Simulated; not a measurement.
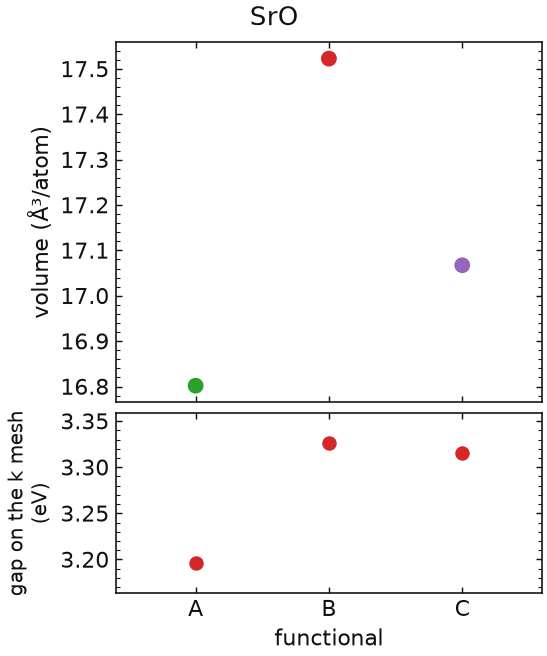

The picture above shows the volume by functional, with the gap on the k mesh below, for SrO, space group Fm-3m (No. 225). The labels are replaced by letters. In alphabetical order the cases are: PBE; PBE+D3(BJ); PBEsol.

The given structure:
```cif
data_structure
_symmetry_space_group_name_H-M 'P 1'
_symmetry_Int_Tables_number 1
_cell_length_a 3.6293
_cell_length_b 3.6293
_cell_length_c 3.6293
_cell_angle_alpha 60.000
_cell_angle_beta 60.000
_cell_angle_gamma 60.000
_cell_volume 33.80
loop_
_atom_site_label
_atom_site_type_symbol
_atom_site_fract_x
_atom_site_fract_y
_atom_site_fract_z
_atom_site_occupancy
Sr1 Sr 0.50000 0.50000 0.50000 1
O1 O 0.00000 0.00000 0.00000 1
```

How it was computed, with an electronic-structure code: volume and cell lengths of one structure relaxed by several density functionals; plane waves with PAW datasets, Γ-centred k mesh. All runs: no spin polarisation.

```json
{"setting": "occupations", "value": "Gaussian"}
{"setting": "smearing width", "value": "0.02 eV"}
```

The space group named is that of the starting cell.

Which letter stands for which functional?

Answer. A: PBEsol (16.8 Å³/atom); B: PBE (17.5 Å³/atom); C: PBE+D3(BJ) (17.1 Å³/atom).

Wall times with 2 atoms in the input, where recorded: PBE cell relaxation, 2 s on 4 threads of Arm Neoverse V2; PBE+D3(BJ) cell relaxation, 7.2 s on one thread of Arm Neoverse V1; PBEsol cell relaxation, 7.5 s on one thread of Arm Neoverse V1. This isn't a like-for-like benchmark. The hosts were shared, so the times are rough. The program was a development build.
